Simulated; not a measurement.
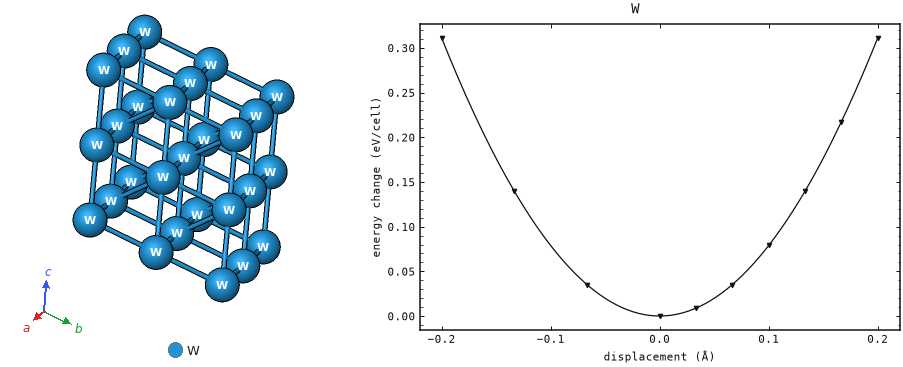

Plotted: energy change against displacement for W, space group Im-3m (No. 229). The cell is drawn beside the plot.

The given structure:
```xyz
8
Lattice="3.1946 3.1946 -3.1946 -3.1946 -3.1946 -3.1946 -3.1946 3.1946 3.1946" Properties=species:S:1:pos:R:3 pbc="T T T"
W    -1.5973   -1.5973   -1.5973
W     0.0000    0.0000   -3.1946
W    -3.1946    0.0000    0.0000
W    -1.5973    1.5973   -1.5973
W     0.0000    0.0000    0.0000
W     1.5973    1.5973   -1.5973
W    -1.5973    1.5973    1.5973
W     0.0000    3.1946    0.0000
```

Method: one atom of a crystal moved along a line, all else fixed, by plane-wave density functional theory with PAW datasets, free energies less that of the undisturbed cell; scalar-relativistic. Level: PBEsol, no spin polarisation.

```csv
setting,value
wave cutoff,420 eV
k mesh,10×10×10
occupations,Gaussian
smearing width,0.15 eV
k shift,"(0, 0, 0) (mesh steps)"
start,as given
moved atom,1
direction,"(-0.5774, -0.5774, 0.5774) (Cartesian unit vector)"
```

The points at displacement −0.1333, 0.0667 and 0.2 follow from computed ones by symmetry.

Q: Is the given structure stable along this path?

A: Yes: the energy rises on both sides of the starting structure, which is therefore a minimum along this path.

Q: What does the calculation give for the harmonic force constant k (E = k x²/2 near the start)?

A: 15.8 eV/Å².

Keep in mind: reference crystal is not relaxed.

Time and hardware: 7 of the runs behind this (PBEsol single point; inputs of 8 atoms) took 10 to 60 s of wall time each (median 41 s), on 2 threads of Arm Neoverse V1. Launch command: `dft run input.yaml --threads 2 --pin off --max-ram 5120MiB --backend cpu --events-out ev --progress --plain --runs-dir out`. The hosts were shared, so the times are rough. The program was a development build.
